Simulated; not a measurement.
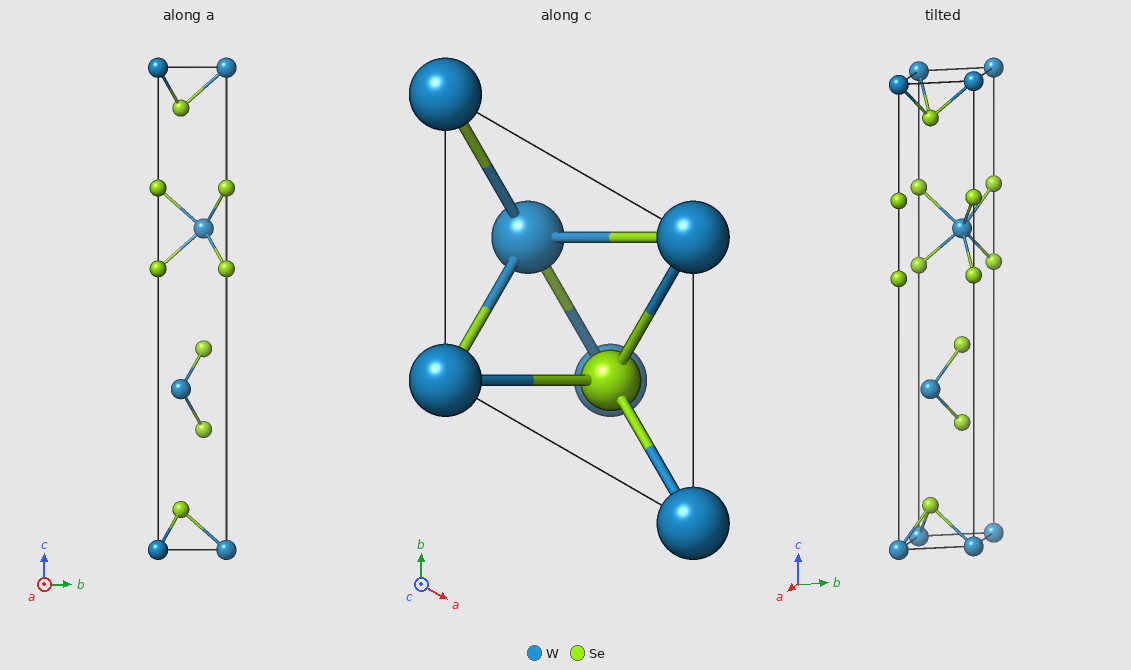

This ball-and-stick model is shown along the a axis, along the c axis and slightly off an axis. Atoms at the boundary of the conventional unit cell (the box) are drawn once for each face, edge or corner they touch.

The box has a = 3.27 Å, b = 3.27 Å, c = 19.98 Å, α = 90.00°, β = 90.00°, γ = 120.00°.

Connected in the drawing: Se–W up to 3.18 Å (cut-off distances).

Which compound is drawn?

Answer. WSe2. The cell holds 3 W, 6 Se, counting shared atoms by their share.

What lattice type does the structure have?

Answer. Rhombohedral (trigonal R) lattice; the crystal system is trigonal.

What is the Hermann-Mauguin symbol of the space group?

Answer. R3m (No. 160), with W on 3a, Se on 3a and Se on 3a.

In how many dimensions do the bonds extend?

Answer. The contacts within bonding distance build WSe2 layers parallel to (001).

Starting structure: a structure listed in the Materials Project, with elements exchanged, so it need not be a known form of the compound. It is drawn as it came out of a relaxation with DFT PBEsol, scalar-relativistic, plane waves, PAW.

A run of the PBEsol cell relaxation behind this (3 atoms in its input) took 2.2 min of wall time on 2 threads of Intel Xeon Platinum 8488C (Sapphire Rapids), with a peak memory of 0.68 GiB. The host was shared, and the program was a development build.
